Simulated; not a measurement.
System: KNbO₃, space group P4mm (No. 99).

Input file:
```
crystal:
  lattice:
    - [3.9752400318, 0.0, 0.0]
    - [0.0, 3.9752400318, 0.0]
    - [0.0, 0.0, 4.1072937513]
  atoms:
    - { symbol: K, position: [0.0, 0.0, 0.0144838333] }
    - { symbol: Nb, position: [0.5, 0.5, 0.4972312471] }
    - { symbol: O, position: [0.5, 0.5, 0.0479570707] }
    - { symbol: O, position: [0.5, 0.0, 0.5411639245] }
    - { symbol: O, position: [0.0, 0.5, 0.5411639245] }
kpoints:
  mp_grid: { grid: [6, 6, 6] }
hamiltonian:
  xc: r2scan
scf:
  occupations: { method: fixed }
dielectric: {}
```

Launched with:
```bash
dft run input.yaml --threads 4 --pin off --max-ram 7372MiB --backend cpu --events-out ev --progress --plain --runs-dir out
```

How it was computed, with an electronic-structure code: Born effective charges by linear response at the zone centre, in units of the proton charge, Cartesian axes of the given cell; DFT, r2SCAN, plane waves, PAW. Level: r2SCAN, no spin polarisation.

- periodic directions: 3
- potentials: PAW
- wave cutoff: 500 eV
- k mesh: 6×6×6

What does the calculation give for the mean Born effective charge of each atom? The cases: K; Nb; O 1; O 2; O 3.

The largest in size is that of Nb, 8.11 e, and the charges add up to 0.00 e. O 2 and O 3 are equally anisotropic; for O 2: its diagonal components run from −6.79 to −1.40 e. The Born charge xx, in e, is 1.127 for K, 8.857 for Nb, −1.492 for O 1, −1.699 for O 2 and −6.793 for O 3. The Born charge zz, in e, is 1.179 for K, 6.616 for Nb, −5.005 for O 1, −1.395 for O 2 and −1.395 for O 3.

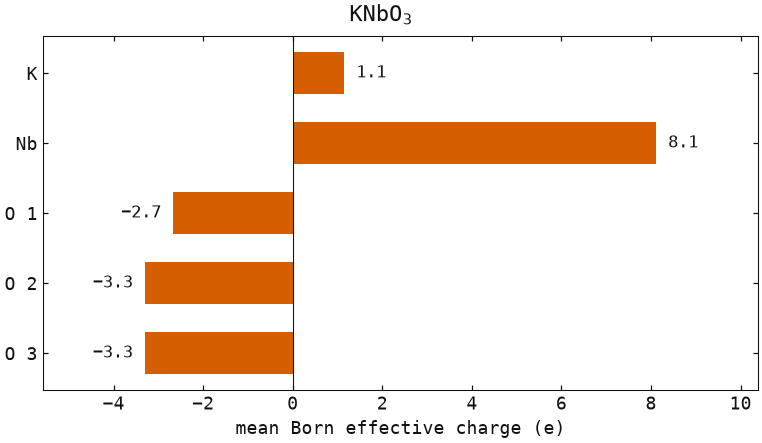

Time and hardware: the run behind this (5 atoms in its input) took 53 s of wall time on 4 threads of Arm Neoverse V1, with a peak memory of 1.2 GiB. The host was shared, so the time is rough. The program was a development build.
